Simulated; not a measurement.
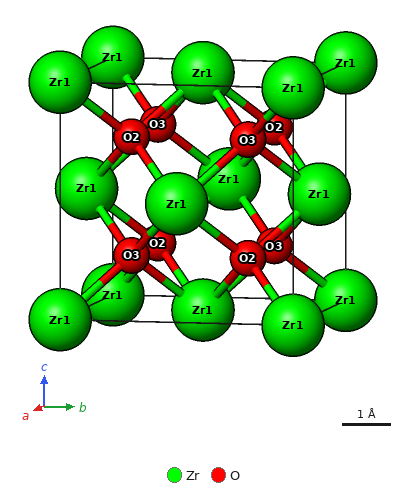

Fig. 1: The input geometry (ball-and-stick view of the cell 4 times as large as that of the calculation, set on its symmetry axes, seen at an oblique angle; atoms are numbered from 1 in the order of the input). Near neighbours in the crystal (not all of them lie inside the picture): Zr has 8 O at 2.20 Å; O has 4 Zr at 2.20 Å.

## Geometry relaxation, with input and output: ZrO₂

ZrO₂ (Fm-3m, 3 atoms in the cell), computed with DFT PBEsol, scalar-relativistic, plane waves, PAW, PAW set soft_1, no spin polarisation.

The structure derives from an entry of the Crystallography Open Database. Figures and captions count atoms from 1; the log counts them from 0 in places.

### Output
```
Warning: [file] the record states the generating functional pbe (its physics header spells it `PBE`), which answers neither for hamiltonian.xc's functional nor for the pbesol family's — results may be inconsistent (PPs are generated against a specific XC)
Warning: [file] the record states the generating functional pbe (its physics header spells it `PBE`), which answers neither for hamiltonian.xc's functional nor for the pbesol family's — results may be inconsistent (PPs are generated against a specific XC)
Engine: dft, aarch64-unknown-linux-gnu
Pseudopotentials: kind: paw
Pseudopotential: Zr, paw, valence charge 12, recommended cutoff 420 eV (normal), [file]
Pseudopotential: O, paw, valence charge 6, recommended cutoff 420 eV (normal), [file]
Functional definition: PBEsol
  exchange = pbesol_x
  correlation = pbesol_c
Crystal: 3 atoms, lattice volume = 32.581 Å³
Basis set: ecut = 520 eV, 893 PW (Γ), exchange–correlation on 54×54×54 points (8 copies of the dense FFT grid, shifted against one another)
Bands: 16, of which v1, the nominal top of the filled ones, is band 12 counted from 1 (11 counted from 0)
Symmetry: 48 space group operations
Space group: Fm-3m (ITA 225), of the structure as read, at distance tolerance 3.2e-5 Å
k-points: 29 of 512
Non-local potential: Zr, projectors of the file, l = 0: 3, l = 1: 2, l = 2: 2, l = 3: 1
Non-local potential: O, projectors of the file, l = 0: 2, l = 1: 2, l = 2: 1
PAW form: soft (Blöchl's): semilocal exchange-correlation on the pseudo side does not see the compensation charge
PAW frozen core: Zr, regenerated for the run's functional, and the local potential with it (the file was generated under x = pbe(κ = 0.804, μ = 0.2195149727645171), c = pbe(β = 0.06672455060314922))
PAW frozen core: O, regenerated for the run's functional, and the local potential with it (the file was generated under x = pbe(κ = 0.804, μ = 0.2195149727645171), c = pbe(β = 0.06672455060314922))
PAW one-centre angular grid: Zr, 590 points (default); XC on 64 Gauss nodes
PAW one-centre angular grid: O, 110 points (default); XC on 64 Gauss nodes
Initial density: superposition of atomic densities (chi_scale 0.1, normalization cell, long waves kept (reshape's long-wave potential 0.00 eV rms))
Initial wavefunctions: pseudopotential atomic-orbital guess
Functional: x = pbesol(κ = 0.804, μ = 0.12345679012345678), c = pbesol(β = 0.046)
SCF iter   1: F=—  HF=-5255.726445 eV  |F-HF|=—  |Δ(HF+E_count)|=         —  Δρ=5.29e-2  dr2=8.27e-1  ethr=3.10e-3  ⟨swp⟩=6.0  Hψ=2283  notcnv=0
preconditioner: auto → none  [insulator: Δε(μ)=3.616 eV  Ē_g=17.427 eV  σ=0.020 eV  W_gap=1.00  n_scr=14 (ndim 8)  ℏωp=30.5 eV  f_vac=0.000  D(μ)=0.00/eV (n_scr^D=0)  ε∞_Penn≈4.1]
SCF iter   2: F=—  HF=-5255.642386 eV  |F-HF|=—  |Δ(HF+E_count)|=   8.41e-2  Δρ=2.42e-2  dr2=1.19e-1  ethr=3.10e-3  ⟨swp⟩=2.1  Hψ=833  notcnv=0
SCF iter   3: F=—  HF=-5255.665501 eV  |F-HF|=—  |Δ(HF+E_count)|=   2.31e-2  Δρ=4.99e-3  dr2=8.04e-3  ethr=4.95e-4  ⟨swp⟩=2.0  Hψ=580  notcnv=0
SCF iter   4: F=—  HF=-5255.666073 eV  |F-HF|=—  |Δ(HF+E_count)|=   5.72e-4  Δρ=5.31e-4  dr2=3.48e-5  ethr=3.35e-5  ⟨swp⟩=2.0  Hψ=741  notcnv=0
SCF iter   5: F=—  HF=-5255.666111 eV  |F-HF|=—  |Δ(HF+E_count)|=   3.84e-5  Δρ=1.24e-4  dr2=1.09e-6  ethr=1.45e-7  ⟨swp⟩=2.6  Hψ=833  notcnv=0
SCF iter   6: F=-5255.666112 eV  HF=-5255.666112 eV  |F-HF|=1.97e-8  |Δ(HF+E_count)|=   7.76e-7  Δρ=1.16e-5  dr2=2.93e-8  ethr=4.17e-10  ⟨swp⟩=9.8  Hψ=3564  notcnv=0
SCF 1 converged in 6 iterations: F = -5255.666112 eV  dr2 = 2.93e-8
  greatest PAW one-centre occupation: 0.996 electrons in one spin orbital (limit 2), on the Zr atom at site 0 (counted from 0), in its partial waves of l = 0
relax step   1: F+E_penalty+E_count = -5255.66611185 eV  Δ(F+E_penalty+E_count) = +0.000e0 eV  max|allowed force component| = 3.084e-18 eV/Å  Δτ_max = 0.0000 Å  P = -0.864 GPa  Ω = 32.581 Å³  (6 SCF iters, dr2 threshold 1.00e-7 eV, accepted)
Crystal: 3 atoms, lattice volume = 32.454 Å³
Initial density: handed on by an earlier stage of this run
Initial wavefunctions: those handed on with the density
iter 1 solved again at ethr=5.51e-7 eV; its pass at ethr=3.10e-3 eV (dr2=1.32e-4 eV) is discarded
SCF iter   1: F=—  HF=-5255.666443 eV  |F-HF|=—  |Δ(HF+E_count)|=         —  Δρ=6.34e-4  dr2=1.05e-4  ethr=5.51e-7  ⟨swp⟩=2.2  Hψ=2668  notcnv=0
preconditioner: auto → none  [insulator: Δε(μ)=3.338 eV  Ē_g=17.312 eV  σ=0.020 eV  W_gap=1.00  n_scr=14 (ndim 8)  ℏωp=30.6 eV  f_vac=0.020  D(μ)=0.00/eV (n_scr^D=0)  ε∞_Penn≈4.1]
SCF iter   2: F=—  HF=-5255.666427 eV  |F-HF|=—  |Δ(HF+E_count)|=   1.59e-5  Δρ=3.53e-4  dr2=3.55e-5  ethr=4.37e-7  ⟨swp⟩=2.0  Hψ=695  notcnv=0
SCF iter   3: F=—  HF=-5255.666418 eV  |F-HF|=—  |Δ(HF+E_count)|=   8.14e-6  Δρ=9.78e-5  dr2=3.08e-6  ethr=1.48e-7  ⟨swp⟩=2.0  Hψ=650  notcnv=0
SCF iter   4: F=-5255.666418 eV  HF=-5255.666418 eV  |F-HF|=4.88e-8  |Δ(HF+E_count)|=   8.67e-8  Δρ=2.70e-5  dr2=2.13e-7  ethr=1.25e-9  ⟨swp⟩=6.7  Hψ=3055  notcnv=0
SCF 2 converged in 4 iterations: F = -5255.666418 eV  dr2 = 2.13e-7
relax step   2: F+E_penalty+E_count = -5255.66641845 eV  Δ(F+E_penalty+E_count) = -3.066e-4 eV  max|allowed force component| = 1.099e-17 eV/Å  Δτ_max = 0.0000 Å  P = +0.125 GPa  Ω = 32.454 Å³  energy of the carried Pulay correction = +1.155e-5 eV  (4 SCF iters, dr2 threshold 3.00e-7 eV, accepted)
Crystal: 3 atoms, lattice volume = 32.470 Å³
iter 1 solved again at ethr=5.85e-9 eV; its pass at ethr=3.10e-3 eV (dr2=1.40e-6 eV) is discarded
SCF iter   1: F=—  HF=-5255.666421 eV  |F-HF|=—  |Δ(HF+E_count)|=         —  Δρ=7.29e-5  dr2=1.05e-6  ethr=5.85e-9  ⟨swp⟩=2.7  Hψ=2873  notcnv=0
preconditioner: auto → none  [insulator: Δε(μ)=3.331 eV  Ē_g=17.306 eV  σ=0.020 eV  W_gap=1.00  n_scr=14 (ndim 8)  ℏωp=30.6 eV  f_vac=0.020  D(μ)=0.00/eV (n_scr^D=0)  ε∞_Penn≈4.1]
SCF iter   2: F=—  HF=-5255.666423 eV  |F-HF|=—  |Δ(HF+E_count)|=   1.90e-6  Δρ=3.44e-5  dr2=3.88e-7  ethr=4.39e-9  ⟨swp⟩=2.0  Hψ=696  notcnv=0
SCF iter   3: F=-5255.666423 eV  HF=-5255.666423 eV  |F-HF|=1.10e-8  |Δ(HF+E_count)|=   9.55e-8  Δρ=9.27e-6  dr2=1.58e-8  ethr=1.63e-10  ⟨swp⟩=6.4  Hψ=2880  notcnv=0
SCF 3 converged in 3 iterations: F = -5255.666423 eV  dr2 = 1.58e-8
relax step   3: F+E_penalty+E_count = -5255.66642328 eV  Δ(F+E_penalty+E_count) = -4.834e-6 eV  max|allowed force component| = 1.060e-17 eV/Å  Δτ_max = 0.0000 Å  P = +0.000 GPa  Ω = 32.470 Å³  energy of the carried Pulay correction = +1.009e-5 eV  (3 SCF iters, dr2 threshold 3.92e-8 eV, accepted)
Initial wavefunctions: pseudopotential atomic-orbital guess (no wavefunctions were taken with the density)
iter 1 solved again at ethr=3.60e-8 eV; its pass at ethr=3.10e-3 eV (dr2=8.64e-6 eV) is discarded
SCF iter   1: F=—  HF=-5255.666407 eV  |F-HF|=—  |Δ(HF+E_count)|=         —  Δρ=1.04e-5  dr2=1.82e-8  ethr=3.60e-8  ⟨swp⟩=3.4  Hψ=3868  notcnv=0
SCF iter   2: F=—  HF=-5255.666408 eV  |F-HF|=—  |Δ(HF+E_count)|=   1.13e-6  Δρ=5.21e-6  dr2=6.28e-9  ethr=7.59e-11  ⟨swp⟩=2.1  Hψ=811  notcnv=0
SCF iter   3: F=—  HF=-5255.666408 eV  |F-HF|=—  |Δ(HF+E_count)|=   1.11e-9  Δρ=2.40e-6  dr2=5.30e-10  ethr=2.62e-11  ⟨swp⟩=2.0  Hψ=662  notcnv=0
SCF iter   4: F=—  HF=-5255.666408 eV  |F-HF|=—  |Δ(HF+E_count)|=  2.60e-10  Δρ=9.10e-7  dr2=5.38e-11  ethr=2.21e-12  ⟨swp⟩=2.4  Hψ=658  notcnv=0
SCF iter   5: F=-5255.666408 eV  HF=-5255.666408 eV  |F-HF|=0.00e0  |Δ(HF+E_count)|=  8.37e-11  Δρ=6.94e-8  dr2=5.35e-13  ethr=1.00e-12  ⟨swp⟩=5.9  Hψ=1970  notcnv=0
SCF 4 converged in 5 iterations: F = -5255.666408 eV  dr2 = 5.35e-13
relax step   4: F+E_penalty+E_count = -5255.66640839 eV  Δ(F+E_penalty+E_count) = +1.490e-5 eV  max|allowed force component| = 1.002e-17 eV/Å  Δτ_max = 0.0000 Å  P = +0.000 GPa  Ω = 32.470 Å³  stress off target by 2.69e-4 GPa  SCF on the basis re-selected at this cell (its energy is not comparable with the rows above)  (5 SCF iters)
```

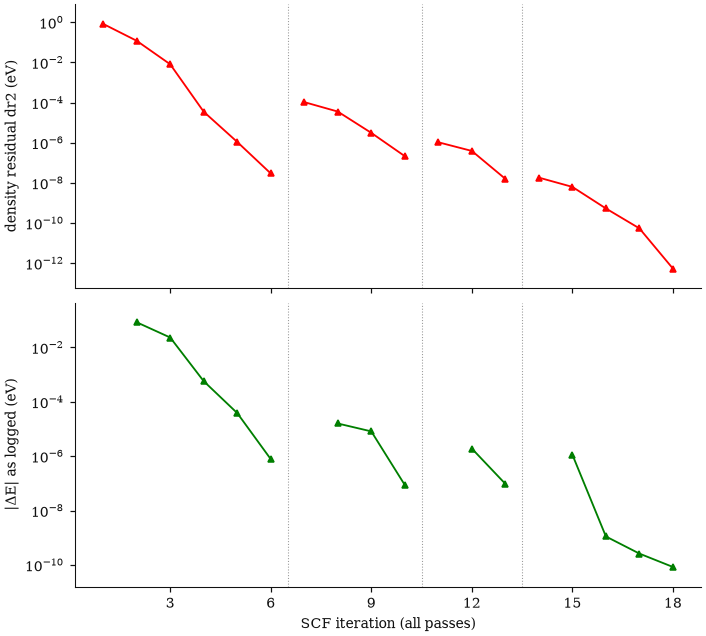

Fig. 2: Convergence of the self-consistent field: density residual dr2 and size of the energy change against the SCF iteration. The dotted lines part the SCF passes of the relaxation: geometry steps, rejected trials and re-solves on a re-selected basis. The passes take 6, 4, 3 and 5 iterations.

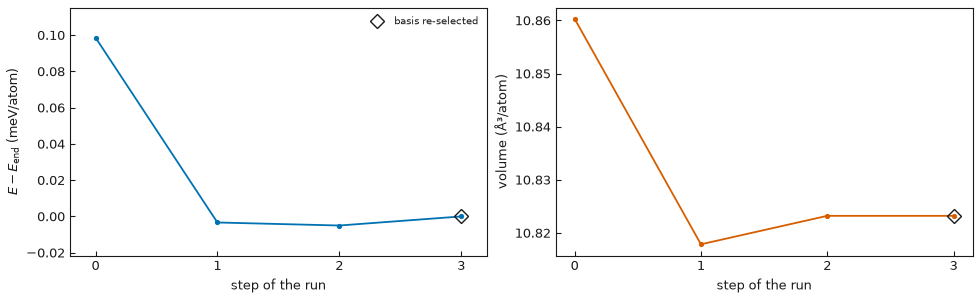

Fig. 3: Progress of the relaxation, step by step (the first geometry is step 0 here and step 1 in the log). The energy falls by 0.1 meV per atom in 2 geometry steps. All forces vanish by symmetry, so only the cell relaxes. The pressure goes from −0.86 to 0.00 GPa. No atom moves by more than 0.005 Å relative to the cell. A last SCF at the same geometry on a re-selected plane-wave basis shifts the energy by +0.0 meV per atom.

```
basis re-selected at this cell: Δ(F+E_penalty+E_count) = +1.490e-5 eV, ΔP = -0.000 GPa vs the last step (what re-selecting the basis moved, of the pressure what is left beyond the Pulay correction that the steps carried, after the strain that the cell walked since its last selection, with what the two solves' SCF thresholds leave and, on support functions, any second-order correction that the steps lacked; it is no measure of the basis error at this ecutwfc). This SCF's stress stands 2.69e-4 GPa from its target on what of the cell is left free (relax.cell.stress_tol is 5.00e-2 GPa) and its largest allowed force component is 1.00e-17 eV/Å (relax.f_tol is 5.00e-3 eV/Å): within both
SCF converged after 5 iterations
Free energy (F): -5255.666408 eV
Harris-Foulkes:  -5255.666408 eV  (|F-HF|=0.00e0)
Internal energy: -5255.666408 eV  (E = F + TS)
E sigma→0 (E₀):  -5255.666408 eV
Fermi energy:    13.879315 eV
--- Per-component energies (eV) ---
  E_band       = -58.707709
  E_kinetic    = 655.209487
  E_local      = -1098.432257  (includes V_loc(G=0)·N_el)
  E_nonlocal   = 178.611594
  E_hartree    = 376.947721
  E_xc         = -297.330144
  E_vxc        = -366.853661  (∫ρ·V_xc dr)
  E_paw        = -3223.051442  (= ΣΔE_a)
  E_vpaw       = -181.138759  (= ΣTr[D̂ρ^β])
  E_aug_tail   = 0.000460  (compensation charges beyond the density's cutoff)
  E_ewald      = -1847.858122
  E_core_change = 0.236297  (= ΣΔE_core)
  E_smearing   = -0.000000  (= −TS)
  E_closure    = 0.000000  (closes the sum)
  Σ components = -5255.666408   (vs F -5255.666408, Δ=0.00e0)
--- Forces (eV/Å), atoms counted from 1 ---
  atom   1  Zr    -0.00000000     0.00000000    -0.00000000
  atom   2  O      0.00000000     0.00000000     0.00000000
  atom   3  O     -0.00000000    -0.00000000    -0.00000000
  max |Σ_I F_I| component: 4.63e-18 eV/Å
--- Stress (GPa, compression-positive) ---
        0.000269       0.000000      -0.000000
       -0.000000       0.000269      -0.000000
       -0.000000      -0.000000       0.000269
  P = ⅓ Tr σ = 0.0003 GPa (0.003 kbar)
--- Band table (eV; the first three rows and the last of 29) ---
  k-point 0: bands = ["-35.6588", "-13.5209", "-13.5209", "-13.5209", "-6.0017", "-3.3262", "6.8403", "6.8403", "6.8403", "11.6667", "11.6667", "11.6667", "15.5450", "15.5450", "18.6914", "21.7956"]
  k-point 1: bands = ["-35.6511", "-13.6448", "-13.5323", "-13.5323", "-5.7695", "-3.4924", "6.9949", "6.9949", "7.2766", "11.2891", "11.3748", "11.3748", "15.8479", "15.8479", "19.1691", "21.2437"]
  k-point 2: bands = ["-35.6326", "-13.9218", "-13.5598", "-13.5598", "-5.2765", "-3.7818", "7.3727", "7.3727", "8.2969", "10.5414", "10.8713", "10.8713", "16.2796", "16.2796", "19.0473", "21.1102"]
  k-point 28: bands = ["-35.5890", "-14.0365", "-14.0365", "-13.7181", "-4.1540", "-4.1540", "7.3330", "7.4307", "9.7833", "9.7833", "10.8022", "12.0052", "16.6620", "16.8229", "18.6279", "18.6279"]
--- Relaxed structure (3 steps of the walk, 3 accepted, 1 SCFs on fresh bases) ---
  F+E_penalty+E_count = -5255.66640839 eV   max|allowed force component| = 1.002e-17 eV/Å   (the final SCF, on the basis selected at the relaxed cell)
  cell:  # Å, volume = 32.4696 Å³
    - [8.279979553455334e-35, 2.532109728691259, 2.532109728691259]
    - [2.532109728691259, 4.776911280839616e-35, 2.532109728691259]
    - [2.532109728691259, 2.532109728691259, 2.324763490008613e-34]
  atoms:
    - { symbol: Zr, position: [-6.933948267966841e-35, 6.20809403108828e-35, 4.291030967077949e-35] }
    - { symbol: O, position: [0.25, 0.25, 0.25] }
    - { symbol: O, position: [0.75, 0.75, 0.75] }
```

### Trajectory as extended XYZ (Å, eV, eV/Å), 4 frames, from step=1 to step=4
```
3
Lattice="0.0000 2.5350 2.5350 2.5350 0.0000 2.5350 2.5350 2.5350 0.0000" Properties=species:S:1:pos:R:3:forces:R:3 step=1 energy=-5255.66611 pressure_GPa=-0.86
Zr    0.0000    0.0000    0.0000    0.0000   0.0000   0.0000
O     1.2675    1.2675    1.2675    0.0000   0.0000   0.0000
O     3.8025    3.8025    3.8025    0.0000   0.0000   0.0000
3
Lattice="0.0000 2.5317 2.5317 2.5317 0.0000 2.5317 2.5317 2.5317 0.0000" Properties=species:S:1:pos:R:3:forces:R:3 step=2 energy=-5255.66642 pressure_GPa=0.13
Zr    0.0000    0.0000    0.0000    0.0000   0.0000   0.0000
O     1.2658    1.2658    1.2658    0.0000   0.0000   0.0000
O     3.7975    3.7975    3.7975    0.0000   0.0000   0.0000
3
Lattice="0.0000 2.5321 2.5321 2.5321 0.0000 2.5321 2.5321 2.5321 0.0000" Properties=species:S:1:pos:R:3:forces:R:3 step=3 energy=-5255.66642 pressure_GPa=0.00
Zr    0.0000    0.0000    0.0000    0.0000   0.0000   0.0000
O     1.2661    1.2661    1.2661    0.0000   0.0000   0.0000
O     3.7982    3.7982    3.7982    0.0000   0.0000   0.0000
3
Lattice="0.0000 2.5321 2.5321 2.5321 0.0000 2.5321 2.5321 2.5321 0.0000" Properties=species:S:1:pos:R:3:forces:R:3 step=4 energy=-5255.66641 pressure_GPa=0.00
Zr    0.0000    0.0000    0.0000    0.0000   0.0000   0.0000
O     1.2661    1.2661    1.2661    0.0000   0.0000   0.0000
O     3.7982    3.7982    3.7982    0.0000   0.0000   0.0000
```

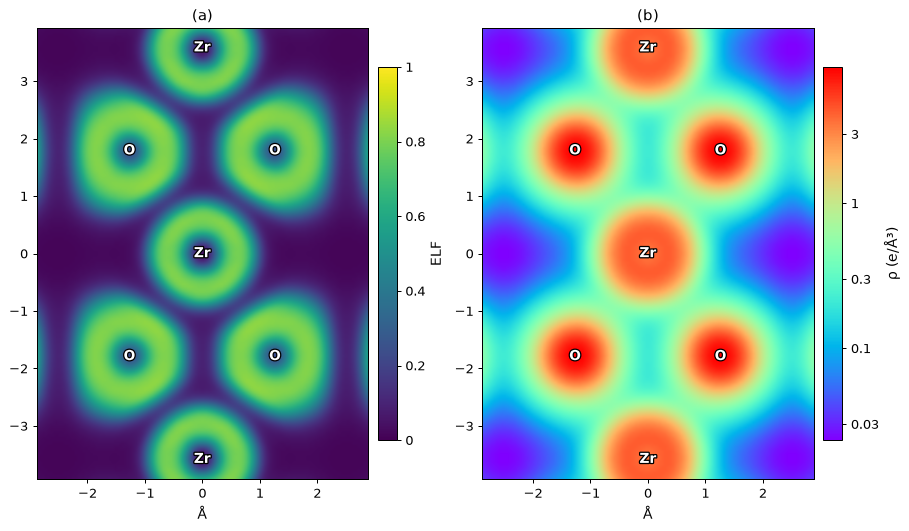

Fig. 4: (a) ELF; (b) valence charge density (pseudo) on the (011) plane of the conventional cell. Atoms in the plane: Zr and O. Zr–O (2.19 Å): ρ is about 0.55 e/Å³ halfway; the ELF peaks at about 0.85 in the valence shell of O, 0.6 Å from its nucleus, and drops to about 0.20 between the two atoms. Away from the nuclei the density in this plane falls to 0.02 e/Å³ at its lowest. The strong features right at Zr lie inside the PAW spheres (semicore, d or f shells) and say nothing about bonding. The plotted fields are those of the smooth pseudo-waves, so they aren't physical inside the PAW spheres.

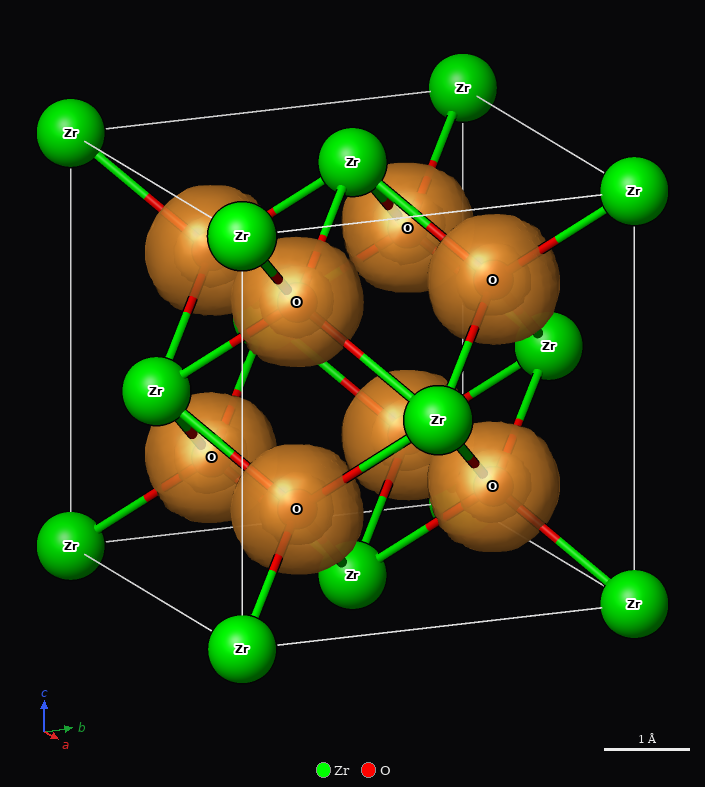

Fig. 5: Isosurface of the electron localisation function at 0.75 (orange), seen slightly off an axis. Only the valence region is drawn (cores and ρ < 0.01 e/Å³ removed). Sticks mark near contacts. The outline is the cell set on symmetry axes. Values along some short contacts: Zr–O (2.19 Å): the ELF peaks at about 0.85 in the valence shell of O, 0.6 Å from its nucleus, and drops to about 0.20 between the two atoms.

This output came from the following input.

### Input
```yaml
crystal:
  lattice:
    - [0.0, 2.535, 2.535]
    - [2.535, 0.0, 2.535]
    - [2.535, 2.535, 0.0]
  atoms:
    - { symbol: Zr, position: [0.0, 0.0, 0.0] }
    - { symbol: O, position: [0.25, 0.25, 0.25] }
    - { symbol: O, position: [0.75, 0.75, 0.75] }
basis:
  ecutwfc: 520.0
kpoints:
  mp_grid: { grid: [8, 8, 8] }
hamiltonian:
  xc: pbesol
  pseudopotentials: { kind: paw, paw: { folder: soft_1 } }
scf:
  occupations: { method: gaussian, width: 0.02 }
output:
  forces: true
  stress: true
  eigenvalues: true
  write_density: true
  write_potential: true
  elf: true
  volumetric_format: npy
relax:
  adjacent_minimum: "off"
  f_tol: 0.005
  max_steps: 80
  cell: { stress_tol: 0.05 }
```

Launch command:
```bash
dft run input.yaml --threads 1 --pin off --max-ram 2048MiB --backend cpu --events-out ev --progress --plain --runs-dir out
```

### Results in brief

| quantity | value |
| --- | --- |
| outcome | converged |
| space group (tolerance 0.01 Å) | Fm-3m (225) |
| electrons treated | 24 |
| free energy | −5255.6664 eV |
| Fermi energy | 13.879 eV |
| gap on the k-point mesh | 3.33 eV |
| pressure | 0.00 GPa |
| final volume | 32.47 Å³ |
| largest force (length of the vector) at the end | under 0.001 eV/Å |
| final cell | a = 3.581 Å, b = 3.581 Å, c = 3.581 Å, α = 60.00°, β = 60.00°, γ = 60.00° |
| hardware | 1 thread of Arm Neoverse N1, 98 GiB of memory available, shared host |
| wall time | 11 s |
| peak memory | 0.3 GiB |

The program warns: the PAW datasets were made with another functional.
